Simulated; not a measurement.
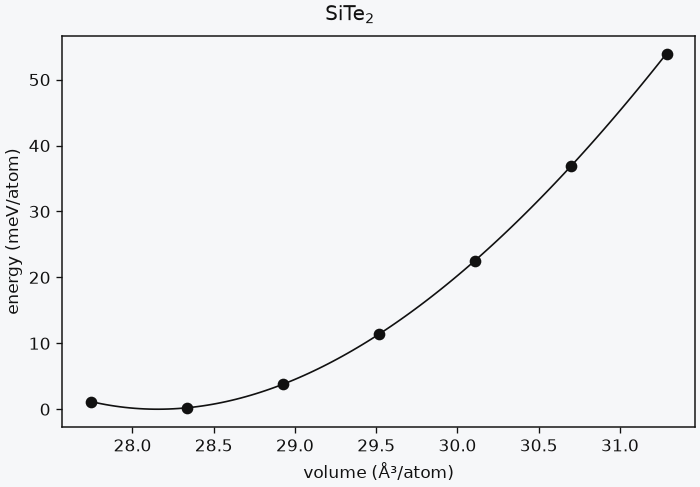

The picture above shows the energy against volume for SiTe₂, space group P-3m1 (No. 164).

The given structure:
```cif
data_structure
_symmetry_space_group_name_H-M 'P 1'
_symmetry_Int_Tables_number 1
_cell_length_a 3.8005
_cell_length_b 3.8005
_cell_length_c 7.0791
_cell_angle_alpha 90.000
_cell_angle_beta 90.000
_cell_angle_gamma 120.000
_cell_volume 88.55
loop_
_atom_site_label
_atom_site_type_symbol
_atom_site_fract_x
_atom_site_fract_y
_atom_site_fract_z
_atom_site_occupancy
Te1 Te 0.66667 0.33333 0.22659 1
Te2 Te 0.33333 0.66667 0.77341 1
Si1 Si 0.00000 0.00000 0.00000 1
```

Computed with an electronic-structure code: plane-wave DFT, no spin polarisation; energies at scaled volumes of the given cell, shape and fractions fixed, counted from the fit's minimum, third-order Birch-Murnaghan fit. Level: LDA.

k mesh 8×8×4; occupations Fermi–Dirac; smearing width 0.05 eV; potentials built-in PAW; wave cutoff 420 eV; density cutoff 1680 eV.

This calculation gives: equilibrium volume 28.16 Å³/atom and bulk modulus 60.5 GPa.

Now the level changes from LDA to PBEsol. What happens?

The equilibrium volume rises from 28.16 to 28.68 Å³/atom (+1.8 %) and the bulk modulus falls from 60.5 to 58.0 GPa (−4.1 %).

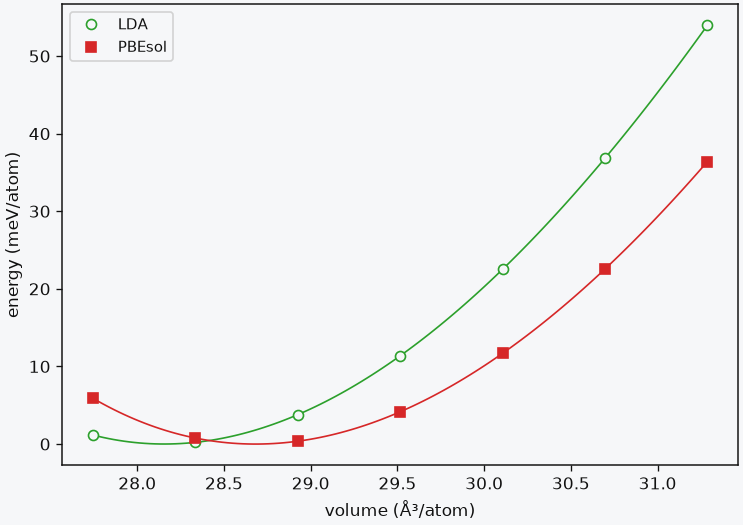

The two results together.

For both, limits of the calculation: the atomic fractions, and in a volume scan the shape, are frozen while scaling, which makes layered, chain and framework solids too stiff.

V0 and the bulk modulus come from third-order Birch–Murnaghan fits.

Wall time of the runs with 3 atoms in the input: LDA single point (7 runs), 2.8 to 3.3 s each; PBEsol single point (7 runs), 2.8 to 3.9 s each; LDA equation of state, 22 s; PBEsol equation of state, 23 s. They ran on one thread of Intel Xeon at 2.3 GHz. This isn't a like-for-like benchmark. The hosts were shared, and the program was a development build.
